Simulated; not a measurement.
# Run report: GaP, geometry relaxation (part 3 of 3)

The same run, continued: GaP (slab, 12 atoms in the cell); DFT PBE, scalar-relativistic, plane waves, PAW, no spin polarisation; cutoff 420 eV, 7×5×1 k-mesh, Gaussian smearing of 0.05 eV. The structure derives from an entry of the Crystallography Open Database. It belongs to a series of runs on one base structure; here: (1 1 0) slab, atoms relaxed.

Geometry of the input (Å; fractional positions):
```
3.8927  0.0000  0.0000
0.0000  5.5051  0.0000
0.0000  0.0000  24.7317
Ga 0.5000  0.5000  0.3033
P  0.0000  0.2500  0.3033
Ga 0.0000  0.0000  0.3820
P  0.5000  0.7500  0.3820
Ga 0.5000  0.5000  0.4607
P  0.0000  0.2500  0.4607
Ga 0.0000  0.0000  0.5393
P  0.5000  0.7500  0.5393
Ga 0.5000  0.5000  0.6180
P  0.0000  0.2500  0.6180
Ga 0.0000  0.0000  0.6967
P  0.5000  0.7500  0.6967
```

### Output, continued
```
--- Forces (eV/Å), atoms counted from 1 ---
  atom   1  Ga     0.00000000     0.00846049     0.01059042
  atom   2  P      0.00000000    -0.00104949    -0.00037096
  atom   3  Ga     0.00000000    -0.00018754     0.00486555
  atom   4  P      0.00000000    -0.00805877    -0.01465619
  atom   5  Ga     0.00000000    -0.00325516     0.00325283
  atom   6  P      0.00000000     0.00421500    -0.00624246
  atom   7  Ga     0.00000000    -0.00310833    -0.00237730
  atom   8  P      0.00000000     0.00411214     0.00535094
  atom   9  Ga     0.00000000    -0.00046353    -0.00408987
  atom  10  P      0.00000000    -0.00787854     0.01374573
  atom  11  Ga     0.00000000     0.00829394    -0.01030002
  atom  12  P      0.00000000    -0.00107831     0.00016465
  max |Σ_I F_I| component: 6.67e-5 eV/Å
--- Band table (eV; the first three rows and the last of 12) ---
  k-point 0: bands = ["-14.3501", "-14.3496", "-14.2595", "-14.2580", "-14.2095", "-14.2090", "-14.2029", "-14.1991", "-14.1783", "-14.1487", "-14.1483", "-14.1409", "-14.1185", "-14.0943", "-14.0926", "-14.0762", "-14.0692", "-14.0652", "-14.0407", "-14.0402", "-14.0369", "-14.0300", "-14.0286", "-14.0219", "-14.0193", "-14.0140", "-13.9842", "-13.9819", "-13.9757", "-13.9743", "-11.6870", "-11.1609", "-10.2986", "-9.5054", "-9.0720", "-9.0023", "-6.1132", "-5.6945", "-4.8155", "-3.9550", "-2.9372", "-2.8487", "-2.8127", "-2.0760", "-2.0457", "-1.6635", "-1.3186", "-1.1800", "-1.0213", "-0.3514", "-0.0482", "0.0418", "0.1055", "0.3388", "2.0884", "2.1435", "2.4137", "2.4176", "3.0647", "3.2556", "3.3344", "3.9053", "4.3547", "4.4251", "4.4927", "4.6750"]
  k-point 1: bands = ["-14.3523", "-14.3518", "-14.2598", "-14.2587", "-14.2092", "-14.2088", "-14.1969", "-14.1946", "-14.1762", "-14.1480", "-14.1475", "-14.1434", "-14.1171", "-14.0998", "-14.0915", "-14.0785", "-14.0714", "-14.0684", "-14.0441", "-14.0408", "-14.0408", "-14.0319", "-14.0286", "-14.0192", "-14.0187", "-14.0124", "-13.9835", "-13.9812", "-13.9749", "-13.9741", "-11.5248", "-11.0158", "-10.2088", "-9.5649", "-9.4633", "-9.3560", "-5.6541", "-5.5802", "-5.1391", "-4.1249", "-3.1092", "-2.6721", "-2.2983", "-1.9957", "-1.8890", "-1.5294", "-1.1587", "-1.1240", "-0.9485", "-0.4000", "-0.2274", "-0.1102", "-0.0255", "0.0484", "2.1284", "2.3788", "2.4836", "2.6172", "2.8740", "2.9511", "3.2288", "3.9148", "4.2127", "4.2674", "4.9403", "4.9847"]
  k-point 2: bands = ["-14.3557", "-14.3553", "-14.2602", "-14.2597", "-14.2087", "-14.2083", "-14.1866", "-14.1862", "-14.1684", "-14.1533", "-14.1468", "-14.1464", "-14.1153", "-14.1113", "-14.0839", "-14.0799", "-14.0761", "-14.0752", "-14.0497", "-14.0483", "-14.0410", "-14.0379", "-14.0243", "-14.0199", "-14.0142", "-14.0113", "-13.9819", "-13.9808", "-13.9739", "-13.9735", "-11.0546", "-10.6040", "-10.3288", "-10.0643", "-9.8841", "-9.6936", "-5.5973", "-5.5543", "-4.5894", "-4.4070", "-3.4502", "-2.7933", "-1.6784", "-1.4380", "-1.4294", "-1.1557", "-0.9451", "-0.7813", "-0.7747", "-0.7575", "-0.6002", "-0.5408", "-0.3606", "-0.2800", "1.8869", "2.2308", "2.3473", "2.7158", "2.8041", "3.0958", "3.8247", "4.0891", "4.2190", "4.2919", "4.8774", "4.9099"]
  k-point 11: bands = ["-14.3283", "-14.3279", "-14.2504", "-14.2500", "-14.2407", "-14.2403", "-14.1955", "-14.1951", "-14.1789", "-14.1788", "-14.1682", "-14.1659", "-14.0937", "-14.0933", "-14.0735", "-14.0732", "-14.0684", "-14.0674", "-14.0433", "-14.0430", "-14.0298", "-14.0295", "-14.0183", "-14.0174", "-14.0111", "-14.0091", "-13.9881", "-13.9877", "-13.9742", "-13.9738", "-9.9577", "-9.7103", "-9.5098", "-9.3255", "-8.8830", "-8.8066", "-6.0318", "-5.9397", "-5.6992", "-5.6091", "-5.5464", "-5.5221", "-3.0489", "-3.0381", "-2.4823", "-2.4205", "-2.0259", "-1.9964", "-1.4485", "-1.3458", "-1.0775", "-0.8857", "-0.4071", "-0.3230", "2.0087", "2.1975", "3.0352", "3.2314", "3.6187", "3.6505", "4.1333", "4.4277", "4.8394", "4.9838", "5.3163", "5.3829"]
--- Relaxed structure (6 steps of the walk, 6 accepted, 0 SCFs on fresh bases) ---
  F+E_penalty+E_count = -27235.34367664 eV   max|allowed force component| = 1.465e-2 eV/Å
  atoms:
    - { symbol: Ga, position: [0.5, 0.4463077586882183, 0.32036105534709747] }
    - { symbol: P, position: [0.0, 0.23901997220172488, 0.2947393554224712] }
    - { symbol: Ga, position: [0.0, 0.01820574698995875, 0.3782979496633648] }
    - { symbol: P, position: [0.5, 0.7680497612330457, 0.38276788569871895] }
    - { symbol: Ga, position: [0.5, 0.5150934924359242, 0.4621300705099597] }
    - { symbol: P, position: [0.0, 0.2633397317207119, 0.4592580662385677] }
    - { symbol: Ga, position: [0.0, 0.015090981132376368, 0.5378687862956684] }
    - { symbol: P, position: [0.5, 0.7633403258951484, 0.5407432718528228] }
    - { symbol: Ga, position: [0.5, 0.5182027774059533, 0.6216992809030081] }
    - { symbol: P, position: [0.0, 0.26804207968179106, 0.617235066105843] }
    - { symbol: Ga, position: [0.0, -0.053702638668109225, 0.6796389372872265] }
    - { symbol: P, position: [0.5, 0.7390100112832559, 0.7052602746752521] }
```

### Trajectory as extended XYZ (Å, eV, eV/Å), 6 frames, from step=1 to step=6
```
12
Lattice="3.8927 0.0000 0.0000 0.0000 5.5051 0.0000 0.0000 0.0000 24.7317" Properties=species:S:1:pos:R:3:forces:R:3 step=1 energy=-27233.98796
Ga    1.9463    2.7525    7.5000    0.0000  -1.2353   1.4084
P     0.0000    1.3763    7.5000    0.0000   0.3888  -1.2772
Ga    0.0000    0.0000    9.4463    0.0000   0.2705   0.1393
P     1.9463    4.1288    9.4463    0.0000   0.6654  -0.5206
Ga    1.9463    2.7525   11.3927    0.0000  -0.1946   0.1250
P     0.0000    1.3763   11.3927    0.0000   0.1053   0.1714
Ga    0.0000    0.0000   13.3390    0.0000  -0.1946  -0.1248
P     1.9463    4.1288   13.3390    0.0000   0.1053  -0.1716
Ga    1.9463    2.7525   15.2853    0.0000   0.2704  -0.1391
P     0.0000    1.3763   15.2853    0.0000   0.6654   0.5204
Ga    0.0000    0.0000   17.2317    0.0000  -1.2355  -1.4084
P     1.9463    4.1288   17.2317    0.0000   0.3888   1.2771
12
Lattice="3.8927 0.0000 0.0000 0.0000 5.5051 0.0000 0.0000 0.0000 24.7317" Properties=species:S:1:pos:R:3:forces:R:3 step=2 energy=-27234.89526
Ga    1.9463    2.6275    7.6494    0.0000  -0.6445   0.9443
P     0.0000    1.3284    7.3779    0.0000   0.1742  -0.6210
Ga    0.0000    0.0654    9.4308    0.0000   0.2403  -0.0876
P     1.9463    4.2004    9.4363    0.0000   0.1021  -0.2490
Ga    1.9463    2.7675   11.3807    0.0000   0.0321   0.0106
P     0.0000    1.3973   11.4096    0.0000   0.0984  -0.0248
Ga    0.0000    0.0149   13.3510    0.0000   0.0321  -0.0086
P     1.9463    4.1498   13.3221    0.0000   0.0985   0.0223
Ga    1.9463    2.8180   15.3009    0.0000   0.2398   0.0891
P     0.0000    1.4479   15.2954    0.0000   0.1023   0.2467
Ga    0.0000   -0.1250   17.0823    0.0000  -0.6455  -0.9439
P     1.9463    4.0809   17.3538    0.0000   0.1738   0.6204
12
Lattice="3.8927 0.0000 0.0000 0.0000 5.5051 0.0000 0.0000 0.0000 24.7317" Properties=species:S:1:pos:R:3:forces:R:3 step=3 energy=-27235.27979
Ga    1.9463    2.5157    7.8089    0.0000  -0.2117   0.3008
P     0.0000    1.3077    7.2934    0.0000   0.0697  -0.0559
Ga    0.0000    0.1096    9.3959    0.0000   0.0186  -0.1962
P     1.9463    4.2298    9.4319    0.0000  -0.0455   0.0168
Ga    1.9463    2.7982   11.3843    0.0000   0.1456   0.0309
P     0.0000    1.4255   11.3928    0.0000   0.0225  -0.0082
Ga    0.0000    0.0457   13.3475    0.0000   0.1458  -0.0361
P     1.9463    4.1780   13.3387    0.0000   0.0223   0.0143
Ga    1.9463    2.8621   15.3359    0.0000   0.0196   0.1921
P     0.0000    1.4773   15.2996    0.0000  -0.0468  -0.0118
Ga    0.0000   -0.2371   16.9228    0.0000  -0.2092  -0.3022
P     1.9463    4.0601   17.4383    0.0000   0.0702   0.0571
12
Lattice="3.8927 0.0000 0.0000 0.0000 5.5051 0.0000 0.0000 0.0000 24.7317" Properties=species:S:1:pos:R:3:forces:R:3 step=4 energy=-27235.33882
Ga    1.9463    2.4523    7.8953    0.0000   0.0749   0.1108
P     0.0000    1.3086    7.2767    0.0000   0.0037  -0.0813
Ga    0.0000    0.1047    9.3397    0.0000  -0.0605   0.1279
P     1.9463    4.2218    9.4554    0.0000   0.0272  -0.0486
Ga    1.9463    2.8423   11.4300    0.0000  -0.0145  -0.0144
P     0.0000    1.4564   11.3578    0.0000  -0.0303  -0.0703
Ga    0.0000    0.0898   13.3017    0.0000  -0.0135   0.0169
P     1.9463    4.2090   13.3740    0.0000  -0.0300   0.0671
Ga    1.9463    2.8575   15.3917    0.0000  -0.0621  -0.1245
P     0.0000    1.4693   15.2765    0.0000   0.0270   0.0463
Ga    0.0000   -0.3001   16.8366    0.0000   0.0746  -0.1106
P     1.9463    4.0612   17.4549    0.0000   0.0039   0.0806
12
Lattice="3.8927 0.0000 0.0000 0.0000 5.5051 0.0000 0.0000 0.0000 24.7317" Properties=species:S:1:pos:R:3:forces:R:3 step=5 energy=-27235.34340
Ga    1.9463    2.4531    7.9228    0.0000   0.0183   0.0132
P     0.0000    1.3103    7.2920    0.0000   0.0114   0.0016
Ga    0.0000    0.1006    9.3626    0.0000  -0.0029  -0.0203
P     1.9463    4.2287    9.4646    0.0000  -0.0251  -0.0007
Ga    1.9463    2.8388   11.4299    0.0000   0.0097  -0.0104
P     0.0000    1.4545   11.3592    0.0000  -0.0113   0.0058
Ga    0.0000    0.0863   13.3018    0.0000   0.0092   0.0092
P     1.9463    4.2071   13.3724    0.0000  -0.0113  -0.0043
Ga    1.9463    2.8533   15.3693    0.0000  -0.0020   0.0189
P     0.0000    1.4763   15.2669    0.0000  -0.0255   0.0023
Ga    0.0000   -0.2992   16.8089    0.0000   0.0184  -0.0137
P     1.9463    4.0631   17.4398    0.0000   0.0112  -0.0014
12
Lattice="3.8927 0.0000 0.0000 0.0000 5.5051 0.0000 0.0000 0.0000 24.7317" Properties=species:S:1:pos:R:3:forces:R:3 step=6 energy=-27235.34368
Ga    1.9463    2.4570    7.9231    0.0000   0.0085   0.0106
P     0.0000    1.3158    7.2894    0.0000  -0.0010  -0.0004
Ga    0.0000    0.1002    9.3559    0.0000  -0.0002   0.0049
P     1.9463    4.2282    9.4665    0.0000  -0.0081  -0.0147
Ga    1.9463    2.8356   11.4293    0.0000  -0.0033   0.0033
P     0.0000    1.4497   11.3582    0.0000   0.0042  -0.0062
Ga    0.0000    0.0831   13.3024    0.0000  -0.0031  -0.0024
P     1.9463    4.2022   13.3735    0.0000   0.0041   0.0054
Ga    1.9463    2.8527   15.3757    0.0000  -0.0005  -0.0041
P     0.0000    1.4756   15.2653    0.0000  -0.0079   0.0137
Ga    0.0000   -0.2956   16.8086    0.0000   0.0083  -0.0103
P     1.9463    4.0683   17.4423    0.0000  -0.0011   0.0002
```

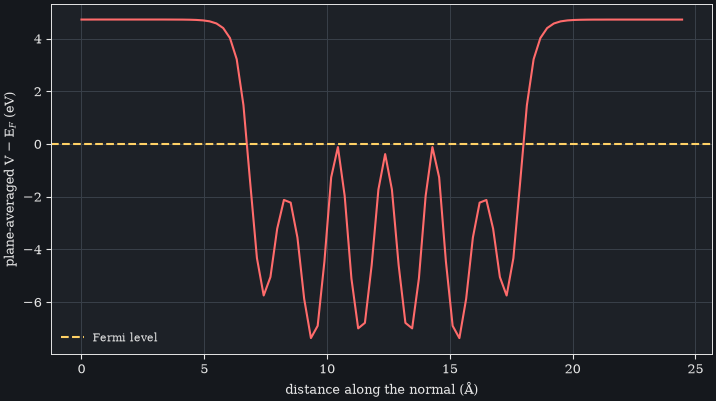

*Plane average of the electrostatic potential energy of an electron across the cell, from the Fermi level.*

The vacuum level lies 4.72 eV above the Fermi level.

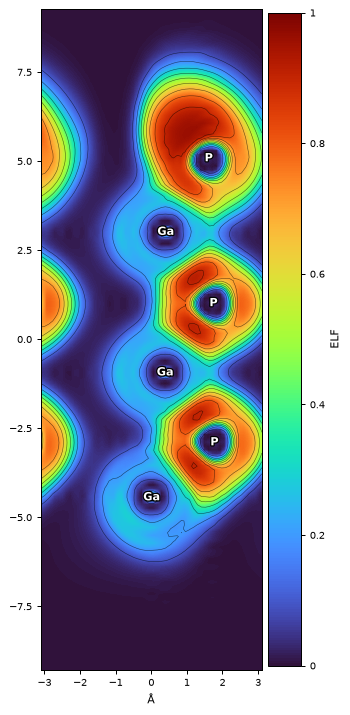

*ELF on the (100) plane of the calculation cell, a cut from vacuum to vacuum.*

Atoms in the plane: Ga and P. Ga–P (2.35 Å): the ELF is about 0.75 at the midpoint. Ga–P (2.41 Å): the ELF is about 0.75 at the midpoint. In a PAW calculation such maps are meaningful between the atoms, not at the nuclei.

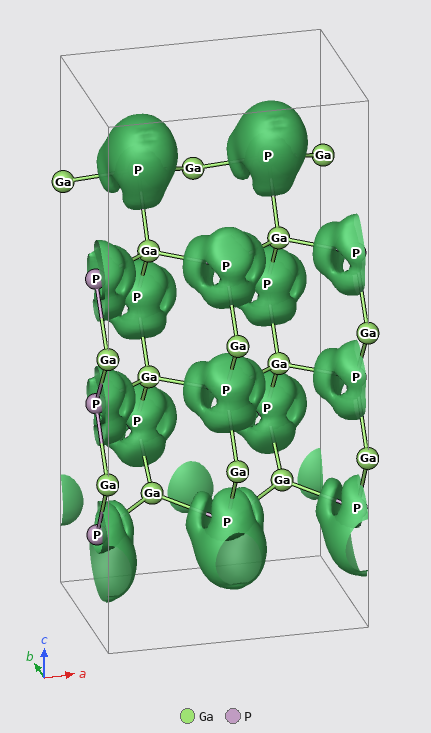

*Isosurface of the ELF at 0.75 (green), seen at an oblique angle. Core shells and regions of very low density are left out. Sticks mark near contacts.*

Profiles from the grid: Ga–P (2.34 Å): the ELF is about 0.75 at the midpoint. Ga–P (2.39 Å): the ELF is about 0.75 at the midpoint.

### Results in brief

- outcome: converged
- electrons treated: 108
- free energy: −27235.3437 eV
- vacuum level above the Fermi level, top face: 4.72 eV
- vacuum level above the Fermi level, bottom face: 4.73 eV
- Fermi energy: 0.942 eV
- gap on the k-point mesh: 1.21 eV
- final volume: 529.99 Å³
- vacuum level above the Fermi level (upper face): 4.72 eV
- largest force (length of the vector) at the end: 0.017 eV/Å
- wall time: 6.8 min
- peak memory: 0.82 GiB

The program warns: the exchange-correlation potential is rough where the density is thin.

Hardware used: one thread of AMD EPYC 7R43 (Zen 3). The host was shared with other jobs. The program was a development build.
